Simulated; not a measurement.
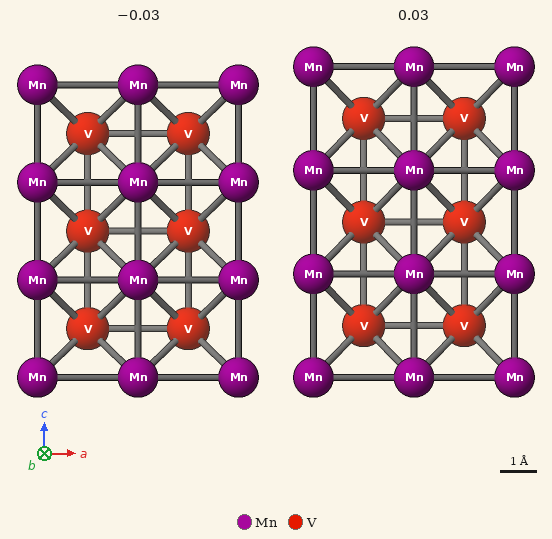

Solid MnV (set up in Pm-3m), under strain along c alone (the other axes held, atoms fixed by symmetry), with energies (extrapolated to zero smearing) counted from the relaxed crystal, which is the row at zero. The picture shows the first and the last member. A ball-and-stick model of the cell of the calculation, repeated 2 × 1 × 3 with one cell outlined, seen along the b axis.

Computed with an electronic-structure code: DFT PBE, scalar-relativistic, plane waves, PAW. (plane-wave cutoff 420 eV; k-point mesh 14 × 14 × 14; occupations gaussian; smearing width 0.1 eV; no spin polarisation)

| strain | energy (meV/atom) | a (Å) | c (Å) |
| --- | --- | --- | --- |
| −0.03 | 17.81 | 2.871 | 2.785 |
| −0.02 | 7.78 | 2.871 | 2.814 |
| −0.01 | ? | ? | ? |
| 0.0 | 0.00 | 2.871 | 2.871 |
| 0.01 | 1.78 | 2.871 | 2.900 |
| 0.02 | 7.01 | 2.871 | 2.929 |
| 0.03 | 15.41 | 2.871 | 2.958 |

> One row is withheld. What does the calculation give there?

A parabola through three neighbouring rows (−0.03, −0.02, 0.0) gives, with Lagrange weights, (−0.3333)(17.81) + (1.0000)(7.78) + (0.3333)(0.00) = 1.84 meV/atom. The calculation gives 1.91 meV/atom (a = 2.871 Å, c = 2.843 Å). The estimate is 0.07 meV/atom too low. From the first member to the last: V–V 2.785 → 2.958 Å, Mn–Mn 2.785 → 2.958 Å, Mn–V 2.462 → 2.512 Å.

The whole series:

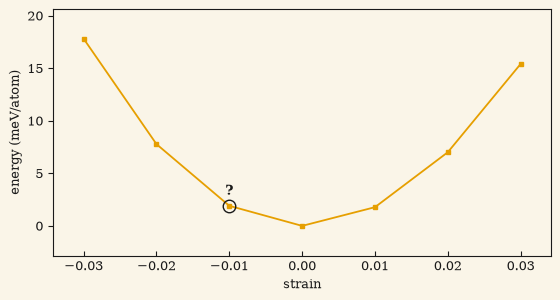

Run times: 7 of the runs behind this (PBE single point; inputs of 2 atoms) took 3 to 5.6 s of wall time each (median 5.4 s), on one thread (processor not recorded). The program was a development build.
